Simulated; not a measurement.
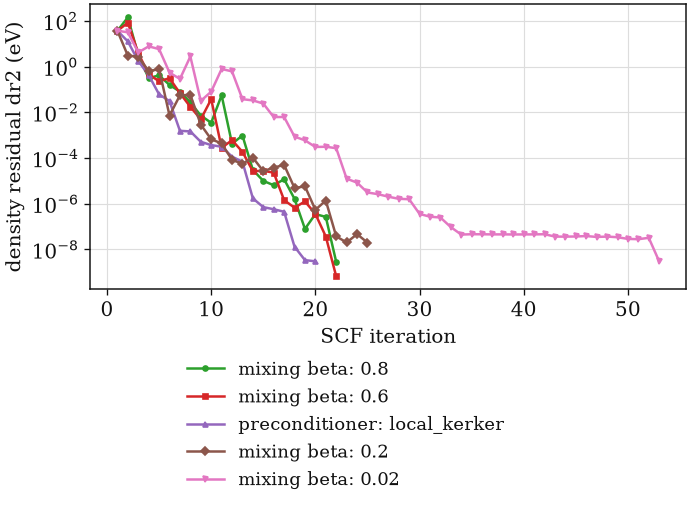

Convergence of one system under several settings.
MnGa4 (Im-3m, 5 atoms in the cell); the program, DFT r2SCAN, scalar-relativistic, plane waves, PAW; cutoff 500 eV, 10×10×10 k-mesh, Gaussian smearing of 0.1 eV, collinear spins.

### How did each run end?

“preconditioner: local_kerker” converged in 20 iterations. “mixing beta: 0.8” converged in 22 iterations. “mixing beta: 0.6” converged in 22 iterations. “mixing beta: 0.2” converged in 25 iterations. “mixing beta: 0.02” was cut off by the time limit at iteration 53 (slow, uneven descent).

### Which is quickest by iteration count?

“preconditioner: local_kerker”, with 20 against 22 for the next.

The converged runs agree in energy within 1 meV per atom.

Timing: 5 timed runs behind this (inputs of 5 atoms; 1 unconverged or failed) lasted 1.8 to 5.8 min of wall time each (median 2 min), on one thread of Arm Neoverse V1. The hosts were shared, so the times are rough. The program was a development build.
